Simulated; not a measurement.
System: a (111) slab cut from TaN (P6_3/mmc), unrelaxed, of composition Ta$_{16}$N$_{17}$ (not the bulk's), ended by N planes, 33 atoms in the cell; a = 5.00 Å, b = 6.53 Å, c = 26.22 Å, α = 90.00°, β = 90.00°, γ = 112.52°.

Computed with an electronic-structure code: DFT PBEsol, scalar-relativistic, plane waves, PAW, no spin polarisation, 8×6×1 k mesh, Gaussian smearing of 0.1 eV.

What does the potential across the slab give for the work function?

The work function is 4.23 eV, the same on both faces. The two vacuum levels agree, so the slab has no net dipole along its normal. The outermost atoms are 11.2 Å apart, which leaves 15.0 Å of vacuum in a cell 26.2 Å high.

The electron count is odd and the run has no spin polarisation, so a magnetic state may lie lower. The atoms aren't at rest in this cell (largest force 3.5 eV/Å), so the relaxed material can differ. Spin-orbit coupling is left out, which matters for Ta.

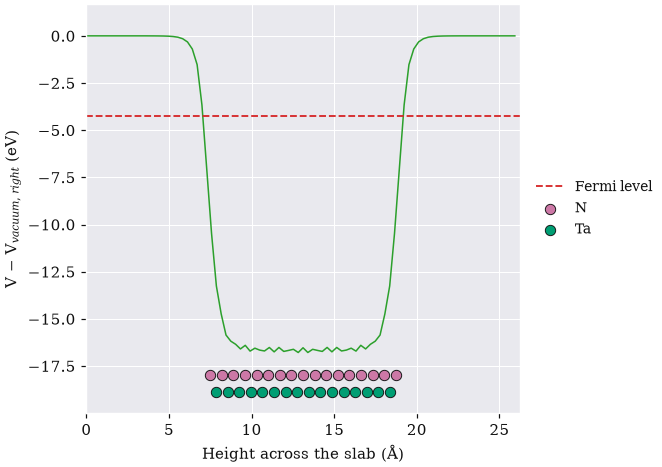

Plane-averaged electrostatic potential energy of an electron across the slab; circles at the bottom mark the heights of the atoms.

Cost: the PBEsol single point behind this (33 atoms in its input) needed 91 s (wall time) on 4 threads of Intel Xeon 6975P-C (Granite Rapids), with a peak memory of 4.3 GiB. The host was shared, so the time is rough. The program was a development build.
